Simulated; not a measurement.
## Geometry relaxation, with input and output: Ni$_{2}$Si (part 2 of 2)

The same run, continued: Ni$_{2}$Si (Pnma, 12 atoms in the cell); DFT PBE, scalar-relativistic, plane waves, PAW, no spin polarisation; cutoff 420 eV, 8×10×6 k-mesh, Gaussian smearing of 0.1 eV. The structure derives from an entry of the Crystallography Open Database. It belongs to a series of runs on one base structure; here: volume × 0.97, shape and atoms relaxed.

Geometry of the input (Å; fractional positions):
```
4.9713  0.0000  0.0000
0.0000  3.6922  0.0000
0.0000  0.0000  7.0051
Si 0.2868  0.7500  0.6147
Si 0.7132  0.2500  0.3853
Si 0.2132  0.2500  0.1147
Si 0.7868  0.7500  0.8853
Ni 0.9594  0.7500  0.2038
Ni 0.0406  0.2500  0.7962
Ni 0.5406  0.2500  0.7038
Ni 0.4594  0.7500  0.2962
Ni 0.8306  0.7500  0.5603
Ni 0.1694  0.2500  0.4397
Ni 0.6694  0.2500  0.0603
Ni 0.3306  0.7500  0.9397
```

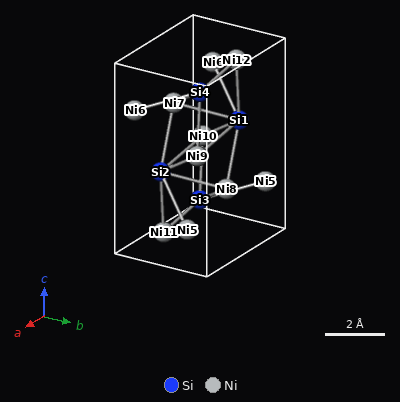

The geometry at step 3 of the log (ball-and-stick view of the cell of the calculation, seen at an oblique angle; atoms are numbered from 1 in the order of the input).

**Output, continued**
```
SCF iter   1: F=—  HF=-49267.511866 eV  |F-HF|=—  |Δ(HF+E_count)|=         —  Δρ=2.38e-4  dr2=1.52e-6  ethr=3.49e-7  ⟨swp⟩=3.0  Hψ=70128  notcnv=0
preconditioner: auto → Kerker (q_TF=auto, 2.830 Å⁻¹)  [metal: Δε(μ)=0.001 eV  Ē_g=7.372 eV  σ=0.100 eV  W_gap=0.00  n_scr=52 (ndim 8)  ℏωp=32.1 eV  f_vac=0.000  D(μ)=6.38/eV (n_scr^D=56)]
SCF iter   2: F=—  HF=-49267.511894 eV  |F-HF|=—  |Δ(HF+E_count)|=   2.77e-5  Δρ=1.21e-4  dr2=3.96e-7  ethr=9.51e-10  ⟨swp⟩=2.0  Hψ=20531  notcnv=0
SCF iter   3: F=—  HF=-49267.511928 eV  |F-HF|=—  |Δ(HF+E_count)|=   3.36e-5  Δρ=3.39e-6  dr2=5.94e-9  ethr=2.48e-10  ⟨swp⟩=1.0  Hψ=11520  notcnv=0
iter 4 did not close the SCF: its close was put off for the readings that it lacked (scf_convergence_deferred on its scf_iter line)
SCF iter   4: F=-49267.511928 eV  HF=-49267.511928 eV  |F-HF|=7.28e-12  |Δ(HF+E_count)|=   4.18e-9  Δρ=4.64e-7  dr2=1.48e-10  ethr=3.71e-12  ⟨swp⟩=2.0  Hψ=18578  notcnv=0
iter 5 did not close the SCF: its close was put off for the readings that it lacked (scf_convergence_deferred on its scf_iter line)
SCF iter   5: F=-49267.511928 eV  HF=-49267.511928 eV  |F-HF|=2.18e-11  |Δ(HF+E_count)|=  2.18e-11  Δρ=2.17e-7  dr2=4.81e-11  ethr=1.00e-12  ⟨swp⟩=1.0  Hψ=11520  notcnv=0
iter 6 did not close the SCF: its close was put off for the readings that it lacked (scf_convergence_deferred on its scf_iter line)
SCF iter   6: F=-49267.511928 eV  HF=-49267.511928 eV  |F-HF|=1.46e-11  |Δ(HF+E_count)|=    0.00e0  Δρ=3.74e-8  dr2=1.66e-12  ethr=1.00e-12  ⟨swp⟩=1.0  Hψ=11520  notcnv=0
iter 7 did not close the SCF: its close was put off for the readings that it lacked (scf_convergence_deferred on its scf_iter line)
SCF iter   7: F=-49267.511928 eV  HF=-49267.511928 eV  |F-HF|=1.46e-11  |Δ(HF+E_count)|=    0.00e0  Δρ=1.61e-8  dr2=2.71e-13  ethr=1.00e-12  ⟨swp⟩=1.0  Hψ=11520  notcnv=0
SCF iter   8: F=-49267.511928 eV  HF=-49267.511928 eV  |F-HF|=2.18e-11  |Δ(HF+E_count)|=    0.00e0  Δρ=6.95e-9  dr2=3.93e-14  ethr=1.00e-12  ⟨swp⟩=3.0  Hψ=42772  notcnv=0
SCF 5 converged in 8 iterations: F = -49267.511928 eV  dr2 = 3.93e-14
relax step   5: F+E_penalty+E_count = -49267.51192756 eV  Δ(F+E_penalty+E_count) = +1.390e-5 eV  max|allowed force component| = 7.726e-3 eV/Å  Δτ_max = 0.0000 Å  P = +6.135 GPa  Ω = 128.580 Å³  fix = [volume]  reactions: volume +6.135 GPa  stress off target by 7.42e-2 GPa on what of the cell is left free  SCF on the basis re-selected at this cell (its energy is not comparable with the rows above)  (8 SCF iters)
basis re-selected at this cell: Δ(F+E_penalty+E_count) = +1.390e-5 eV, ΔP = +0.000 GPa vs the last step (what re-selecting the basis moved, of the pressure what is left beyond the Pulay correction that the steps carried, after the strain that the cell walked since its last selection, with what the two solves' SCF thresholds leave and, on support functions, any second-order correction that the steps lacked; it is no measure of the basis error at this ecutwfc). This SCF's stress stands 7.42e-2 GPa from its target on what of the cell is left free (relax.cell.stress_tol is 1.00e-1 GPa) and its largest allowed force component is 7.73e-3 eV/Å (relax.f_tol is 1.00e-2 eV/Å): within both
SCF converged after 8 iterations
Free energy (F): -49267.511928 eV
Harris-Foulkes:  -49267.511928 eV  (|F-HF|=2.18e-11)
Internal energy: -49267.480010 eV  (E = F + TS)
E sigma→0 (E₀):  -49267.495969 eV
Entropy (-TS):   -0.031918 eV (-2.660 meV/atom)
Fermi energy:    17.637048 eV
--- Per-component energies (eV) ---
  E_band       = -2239.291157
  E_kinetic    = 2462.920384
  E_local      = -31521.674821  (includes V_loc(G=0)·N_el)
  E_nonlocal   = 5195.632428
  E_hartree    = 13474.475361
  E_xc         = -914.461123
  E_vxc        = -1082.723266  (∫ρ·V_xc dr)
  E_paw        = -15104.921583  (= ΣΔE_a)
  E_vpaw       = -4242.400744  (= ΣTr[D̂ρ^β])
  E_aug_tail   = 0.004123  (compensation charges beyond the density's cutoff)
  E_ewald      = -22859.454780
  E_smearing   = -0.031918  (= −TS)
  E_closure    = 0.000000  (closes the sum)
  Σ components = -49267.511928   (vs F -49267.511928, Δ=0.00e0)
--- Forces (eV/Å), atoms counted from 1 ---
  atom   1  Si     0.00476774     0.00000000    -0.00100203
  atom   2  Si    -0.00476774     0.00000000     0.00100203
  atom   3  Si    -0.00476774    -0.00000000    -0.00100203
  atom   4  Si     0.00476774     0.00000000     0.00100203
  atom   5  Ni    -0.00223683    -0.00000000    -0.00196785
  atom   6  Ni     0.00223683     0.00000000     0.00196785
  atom   7  Ni     0.00223683     0.00000000    -0.00196785
  atom   8  Ni    -0.00223683    -0.00000000     0.00196785
  atom   9  Ni     0.00359830    -0.00000000    -0.00772582
  atom  10  Ni    -0.00359830     0.00000000     0.00772582
  atom  11  Ni    -0.00359830     0.00000000    -0.00772582
  atom  12  Ni     0.00359830    -0.00000000     0.00772582
  max |Σ_I F_I| component: 6.94e-18 eV/Å
--- Stress (GPa, compression-positive) ---
        6.206284       0.000000       0.000000
        0.000000       6.061188      -0.000000
        0.000000      -0.000000       6.138570
  P = ⅓ Tr σ = 6.1353 GPa (61.353 kbar)
--- Band table (eV; the first three rows and the last of 120) ---
  k-point 0: bands = ["-85.9834", "-85.9828", "-85.9780", "-85.9780", "-85.8306", "-85.8301", "-85.8221", "-85.8220", "-46.4589", "-46.4558", "-46.4546", "-46.4497", "-46.4175", "-46.4045", "-46.3894", "-46.3785", "-46.3623", "-46.3595", "-46.3334", "-46.3307", "-46.3126", "-46.3113", "-46.3093", "-46.3085", "-46.2599", "-46.2547", "-46.2158", "-46.2146", "-46.1873", "-46.1795", "-46.1394", "-46.1387", "4.7696", "7.3662", "7.4584", "9.3741", "10.8834", "11.3411", "12.0769", "12.4195", "12.7342", "12.9580", "13.0640", "13.1208", "13.3856", "13.4424", "13.6128", "13.6951", "14.0374", "14.1126", "14.2194", "14.3146", "14.4037", "14.4436", "14.8142", "14.9566", "15.0000", "15.1469", "15.2736", "15.3349", "15.3995", "15.4210", "15.5990", "15.6796", "15.6838", "15.7274", "15.7298", "15.8803", "15.9666", "15.9869", "16.0358", "16.2357", "16.2558", "16.4017", "16.4134", "16.5176", "16.6706", "16.6936", "17.0313", "17.4785", "18.3588", "18.5700", "19.4071", "19.9737", "20.1026", "20.5526", "21.1941", "21.1993", "21.8977", "22.3158", "22.8172", "23.0039", "23.8592", "23.9566", "24.2531", "25.4487"]
  k-point 1: bands = ["-85.9833", "-85.9828", "-85.9780", "-85.9780", "-85.8305", "-85.8301", "-85.8221", "-85.8221", "-46.4589", "-46.4566", "-46.4537", "-46.4499", "-46.4168", "-46.4059", "-46.3881", "-46.3790", "-46.3621", "-46.3598", "-46.3332", "-46.3308", "-46.3125", "-46.3114", "-46.3093", "-46.3086", "-46.2595", "-46.2550", "-46.2157", "-46.2147", "-46.1868", "-46.1800", "-46.1393", "-46.1387", "4.8513", "6.6800", "8.1542", "9.3778", "10.9134", "11.4077", "11.8712", "12.3945", "12.7668", "12.7900", "13.1194", "13.3056", "13.3523", "13.4232", "13.5617", "13.7514", "14.0189", "14.0916", "14.1250", "14.2541", "14.4438", "14.5978", "14.7667", "14.9139", "14.9210", "15.1129", "15.3260", "15.3784", "15.3795", "15.3857", "15.6593", "15.6836", "15.7146", "15.7630", "15.8340", "15.8749", "15.9616", "16.0132", "16.0475", "16.2532", "16.2539", "16.3672", "16.4504", "16.5129", "16.6600", "16.8665", "16.9558", "17.4387", "18.2410", "18.5019", "18.9049", "19.4124", "20.9134", "21.1438", "21.1948", "21.2160", "21.7685", "22.3226", "22.5939", "23.2721", "23.8464", "24.0849", "24.2696", "25.2314"]
  k-point 2: bands = ["-85.9832", "-85.9829", "-85.9780", "-85.9780", "-85.8304", "-85.8302", "-85.8221", "-85.8221", "-46.4587", "-46.4575", "-46.4524", "-46.4504", "-46.4150", "-46.4090", "-46.3854", "-46.3804", "-46.3617", "-46.3603", "-46.3326", "-46.3313", "-46.3123", "-46.3117", "-46.3091", "-46.3087", "-46.2586", "-46.2560", "-46.2155", "-46.2149", "-46.1853", "-46.1814", "-46.1392", "-46.1389", "5.0941", "6.0272", "8.7923", "9.3550", "10.9995", "11.5029", "11.6194", "12.2309", "12.7030", "12.8610", "13.0373", "13.1811", "13.4691", "13.5337", "13.5470", "13.8388", "13.9334", "13.9999", "14.0327", "14.1679", "14.5084", "14.6725", "14.7934", "14.8475", "14.9604", "15.0600", "15.3019", "15.3441", "15.4604", "15.4841", "15.6538", "15.6756", "15.7044", "15.8483", "15.8846", "15.9125", "15.9659", "16.1029", "16.1056", "16.2467", "16.3125", "16.3414", "16.4615", "16.6234", "16.6873", "16.7655", "17.2561", "17.3533", "17.5034", "18.5862", "18.8098", "18.9569", "20.8575", "20.9084", "21.6315", "21.8342", "21.8886", "22.3235", "22.7023", "23.9180", "23.9387", "24.2085", "24.4828", "24.7035"]
  k-point 119: bands = ["-85.9804", "-85.9804", "-85.9804", "-85.9804", "-85.8263", "-85.8263", "-85.8263", "-85.8263", "-46.4554", "-46.4554", "-46.4554", "-46.4554", "-46.4008", "-46.4008", "-46.4008", "-46.4008", "-46.3532", "-46.3532", "-46.3532", "-46.3532", "-46.3018", "-46.3018", "-46.3018", "-46.3018", "-46.2321", "-46.2321", "-46.2321", "-46.2321", "-46.1647", "-46.1647", "-46.1647", "-46.1647", "8.3190", "8.3190", "8.3190", "8.3190", "10.3801", "10.3801", "10.3801", "10.3801", "13.1086", "13.1086", "13.1086", "13.1086", "13.5627", "13.5627", "13.5627", "13.5627", "14.1579", "14.1579", "14.1579", "14.1579", "14.5869", "14.5869", "14.5869", "14.5869", "14.9949", "14.9949", "14.9949", "14.9949", "15.3967", "15.3967", "15.3967", "15.3967", "15.6196", "15.6196", "15.6196", "15.6196", "15.8490", "15.8490", "15.8490", "15.8490", "16.1695", "16.1695", "16.1695", "16.1695", "16.9250", "16.9250", "16.9250", "16.9250", "18.1337", "18.1337", "18.1337", "18.1337", "20.2823", "20.2823", "20.2823", "20.2823", "23.1576", "23.1576", "23.1576", "23.1576", "24.5581", "24.5581", "24.5581", "24.5581"]
--- Relaxed structure (4 steps of the walk, 4 accepted, 1 SCFs on fresh bases) ---
  F+E_penalty+E_count = -49267.51192756 eV   max|allowed force component| = 7.726e-3 eV/Å   (the final SCF, on the basis selected at the relaxed cell)
  cell:  # Å, volume = 128.5801 Å³
    - [4.937214729715723, 6.046518003022191e-33, 1.1476505132000012e-32]
    - [4.490777990609374e-33, 3.707903783121119, -4.507838544250169e-33]
    - [1.617146653541531e-32, -8.552476088356442e-33, 7.023658493926131]
  atoms:
    - { symbol: Si, position: [0.2909225361581182, 0.75, 0.6134670507304093] }
    - { symbol: Si, position: [0.7090774638418817, 0.25, 0.386532949269591] }
    - { symbol: Si, position: [0.20907746384188183, 0.25, 0.11346705073040915] }
    - { symbol: Si, position: [0.7909225361581183, 0.75, 0.8865329492695909] }
    - { symbol: Ni, position: [0.9582150397926136, 0.75, 0.20671608720527454] }
    - { symbol: Ni, position: [0.041784960207386576, 0.25, 0.7932839127947255] }
    - { symbol: Ni, position: [0.5417849602073865, 0.25, 0.7067160872052747] }
    - { symbol: Ni, position: [0.45821503979261347, 0.75, 0.29328391279472543] }
    - { symbol: Ni, position: [0.8289011056768076, 0.75, 0.5605921787616425] }
    - { symbol: Ni, position: [0.17109889432319217, 0.25, 0.43940782123835775] }
    - { symbol: Ni, position: [0.6710988943231921, 0.25, 0.06059217876164232] }
    - { symbol: Ni, position: [0.32890110567680786, 0.75, 0.9394078212383578] }
```

**Trajectory as extended XYZ (Å, eV, eV/Å), 5 frames, from step=1 to step=5**
```
12
Lattice="4.9713 0.0000 0.0000 0.0000 3.6922 0.0000 0.0000 0.0000 7.0051" Properties=species:S:1:pos:R:3:forces:R:3 step=1 energy=-49267.50520 pressure_GPa=6.68
Si    1.4257    2.7692    4.3061    0.0466   0.0000   0.0028
Si    3.5457    0.9231    2.6990   -0.0466   0.0000  -0.0028
Si    1.0600    0.9231    0.8036   -0.0466   0.0000   0.0028
Si    3.9113    2.7692    6.2015    0.0466   0.0000  -0.0028
Ni    4.7695    2.7692    1.4279   -0.0249   0.0000   0.0658
Ni    0.2019    0.9231    5.5771    0.0249   0.0000  -0.0658
Ni    2.6875    0.9231    4.9305    0.0249   0.0000   0.0658
Ni    2.2838    2.7692    2.0746   -0.0249   0.0000  -0.0658
Ni    4.1291    2.7692    3.9249   -0.0149   0.0000   0.0014
Ni    0.8422    0.9231    3.0801    0.0149   0.0000  -0.0014
Ni    3.3279    0.9231    0.4224    0.0149   0.0000   0.0014
Ni    1.6434    2.7692    6.5827   -0.0149   0.0000  -0.0014
12
Lattice="4.9656 0.0000 0.0000 0.0000 3.6955 0.0000 0.0000 0.0000 7.0070" Properties=species:S:1:pos:R:3:forces:R:3 step=2 energy=-49267.50738 pressure_GPa=6.58
Si    1.4274    2.7716    4.3065    0.0442   0.0000  -0.0031
Si    3.5382    0.9239    2.7004   -0.0442   0.0000   0.0031
Si    1.0554    0.9239    0.8031   -0.0442   0.0000  -0.0031
Si    3.9102    2.7716    6.2039    0.0442   0.0000   0.0031
Ni    4.7617    2.7716    1.4317   -0.0147   0.0000   0.0475
Ni    0.2039    0.9239    5.5753    0.0147   0.0000  -0.0475
Ni    2.6867    0.9239    4.9352    0.0147   0.0000   0.0475
Ni    2.2789    2.7716    2.0718   -0.0147   0.0000  -0.0475
Ni    4.1237    2.7716    3.9260   -0.0191   0.0000  -0.0020
Ni    0.8418    0.9239    3.0809    0.0191   0.0000   0.0020
Ni    3.3246    0.9239    0.4225    0.0191   0.0000  -0.0020
Ni    1.6409    2.7716    6.5844   -0.0191   0.0000   0.0020
12
Lattice="4.9367 0.0000 0.0000 0.0000 3.7042 0.0000 0.0000 0.0000 7.0315" Properties=species:S:1:pos:R:3:forces:R:3 step=3 energy=-49267.51152 pressure_GPa=6.10
Si    1.4416    2.7781    4.3139   -0.0263   0.0000   0.0205
Si    3.4951    0.9260    2.7176    0.0263   0.0000  -0.0205
Si    1.0268    0.9260    0.7982    0.0263   0.0000   0.0205
Si    3.9099    2.7781    6.2333   -0.0263   0.0000  -0.0205
Ni    4.7271    2.7781    1.4529   -0.0021   0.0000   0.0132
Ni    0.2096    0.9260    5.5786    0.0021   0.0000  -0.0132
Ni    2.6779    0.9260    4.9686    0.0021   0.0000   0.0132
Ni    2.2587    2.7781    2.0629   -0.0021   0.0000  -0.0132
Ni    4.0930    2.7781    3.9385    0.0151   0.0000   0.0273
Ni    0.8437    0.9260    3.0930   -0.0151   0.0000  -0.0273
Ni    3.3120    0.9260    0.4227   -0.0151   0.0000   0.0273
Ni    1.6247    2.7781    6.6088    0.0151   0.0000  -0.0273
12
Lattice="4.9372 0.0000 0.0000 0.0000 3.7079 0.0000 0.0000 0.0000 7.0237" Properties=species:S:1:pos:R:3:forces:R:3 step=4 energy=-49267.51194 pressure_GPa=6.14
Si    1.4363    2.7809    4.3088    0.0047   0.0000  -0.0010
Si    3.5009    0.9270    2.7149   -0.0047   0.0000   0.0010
Si    1.0323    0.9270    0.7970   -0.0047   0.0000  -0.0010
Si    3.9050    2.7809    6.2267    0.0047   0.0000   0.0010
Ni    4.7309    2.7809    1.4519   -0.0023   0.0000  -0.0019
Ni    0.2063    0.9270    5.5718    0.0023   0.0000   0.0019
Ni    2.6749    0.9270    4.9637    0.0023   0.0000  -0.0019
Ni    2.2623    2.7809    2.0599   -0.0023   0.0000   0.0019
Ni    4.0925    2.7809    3.9374    0.0037   0.0000  -0.0077
Ni    0.8448    0.9270    3.0863   -0.0037   0.0000   0.0077
Ni    3.3134    0.9270    0.4256   -0.0037   0.0000  -0.0077
Ni    1.6239    2.7809    6.5981    0.0037   0.0000   0.0077
12
Lattice="4.9372 0.0000 0.0000 0.0000 3.7079 0.0000 0.0000 0.0000 7.0237" Properties=species:S:1:pos:R:3:forces:R:3 step=5 energy=-49267.51193 pressure_GPa=6.14
Si    1.4363    2.7809    4.3088    0.0048   0.0000  -0.0010
Si    3.5009    0.9270    2.7149   -0.0048   0.0000   0.0010
Si    1.0323    0.9270    0.7970   -0.0048   0.0000  -0.0010
Si    3.9050    2.7809    6.2267    0.0048   0.0000   0.0010
Ni    4.7309    2.7809    1.4519   -0.0022   0.0000  -0.0020
Ni    0.2063    0.9270    5.5718    0.0022   0.0000   0.0020
Ni    2.6749    0.9270    4.9637    0.0022   0.0000  -0.0020
Ni    2.2623    2.7809    2.0599   -0.0022   0.0000   0.0020
Ni    4.0925    2.7809    3.9374    0.0036   0.0000  -0.0077
Ni    0.8448    0.9270    3.0863   -0.0036   0.0000   0.0077
Ni    3.3134    0.9270    0.4256   -0.0036   0.0000  -0.0077
Ni    1.6239    2.7809    6.5981    0.0036   0.0000   0.0077
```

**Summary**

| quantity | value |
| --- | --- |
| outcome | converged |
| space group (tolerance 0.01 Å) | Pnma (62) |
| electrons treated | 160 |
| free energy | −49267.5119 eV |
| Fermi energy | 17.637 eV |
| gap on the k-point mesh | none (metallic) |
| pressure | 6.14 GPa |
| final volume | 128.58 Å³ |
| largest force (length of the vector) at the end | 0.009 eV/Å |
| final cell | a = 4.937 Å, b = 3.708 Å, c = 7.024 Å, α = 90.00°, β = 90.00°, γ = 90.00° |
| hardware | 2 threads of Intel Xeon @ 2.50GHz (Skylake/Cascade Lake), 189 GiB of memory available, shared host |
| wall time | 8.1 min (CPU time 16 min) |
| peak memory | 1.3 GiB |

**Remarks**

The run has no spin polarisation, so a magnetic state may lie lower. The cell is under a pressure of 6.1 GPa at this level, so it is not at its volume of zero pressure.
